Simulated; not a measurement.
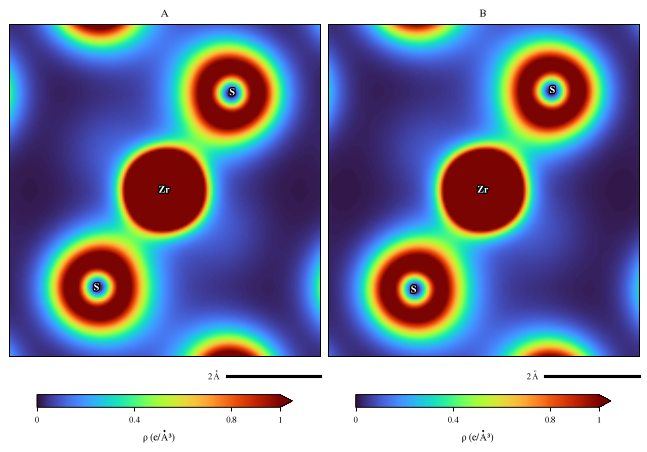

ZrS2. The valence pseudo-density of two cells that differ in size, on the (110) plane of each (indices in the axes of the calculation cell), at one length scale and on one colour scale: B has 23.6 Å³ an atom and A 22.0.

Theory: DFT, PBE, PAW with the program's default frozen-core files, scalar-relativistic.

The density is the valence pseudo-density of a PAW calculation; it isn't the true density close to the nuclei.

The larger cell:

```
Zr S
1.0
     3.70119    0.00000    0.00000
    -1.85060    3.20533    0.00000
     0.00000    0.00000    5.96474
Zr S
1 2
Direct
  0.00000 0.00000 0.00000
  0.33333 0.66667 0.24920
  0.66667 0.33333 0.75080
```

The smaller cell: a = 3.618 Å, b = 3.618 Å, c = 5.830 Å, α = 90.00°, β = 90.00°, γ = 120.00°.

> What does the compression do to the bonding and the properties?

From the larger cell to the smaller, the shortest Zr–S contact goes from 2.60 to 2.54 Å, and the density at its midpoint from 0.41 to 0.45 e/Å³; the pressure goes from −2.4 to 4.1 GPa; the Kohn–Sham gap goes from 0.88 eV to 0.83 eV.

Run times: of two timed runs behind this (inputs of 3 atoms), the shorter needed 3.3 s of wall time and the longer 3.9 s, on one thread of Intel Xeon 6975P-C (Granite Rapids). The hosts were shared, so the times are rough. The program was a development build.
